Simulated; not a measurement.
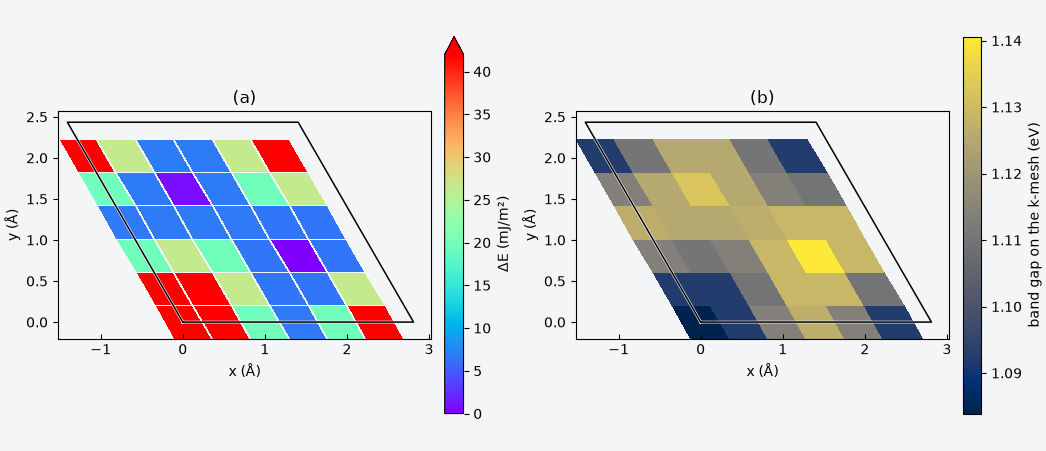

A bilayer of two NiO₂ sheets (1T type) (6 atoms in the cell). The upper layer of a bilayer is slid over the lower one; relaxed at each slide: nothing; the origin of the map has O4 above O3; the distance between the facing planes is held at 2.80 Å. Places are given modulo a cell vector. The map is drawn in real space over the plane of the slide. The scan uses a 6 × 6 grid; 10 points were computed and 26 follow by symmetry. Energies: mJ/m², counted from the lowest grid point. At a held distance the lowest stacking need not be the one that binds best once the distance relaxes. These are results of DFT PBE+D3(BJ), scalar-relativistic, plane waves, PAW, not measurements. Settings: cutoff 420 eV, k-mesh 12×12×1, gaussian smearing 0.05 eV, no spin polarisation.

Panel (a) is the energy and panel (b) the computed band gap on the k-mesh on the same grid.

Drawn: one coloured cell a grid point, the outline of one cell of the plane, one colour for all values above the top of the scale.

Q: How does the band gap on the k-mesh vary over the map, and what is it at the lowest grid point?

A: It runs from 1.08 eV at (0/6, 0/6) of the cell vectors to 1.14 eV at (4/6, 2/6) of the cell vectors. At the lowest grid point, (4/6, 2/6) of the cell vectors, it is 1.14 eV.

Cost: the run behind this (6 atoms in its input) took 6.3 min on one thread of AMD EPYC 7R43 (Zen 3). Command: `dft run input.yaml --threads 1 --pin off --max-ram 3072MiB --backend cpu --events-out ev --progress --plain --runs-dir out`. The host was shared, so the time is rough. The program was a development build.
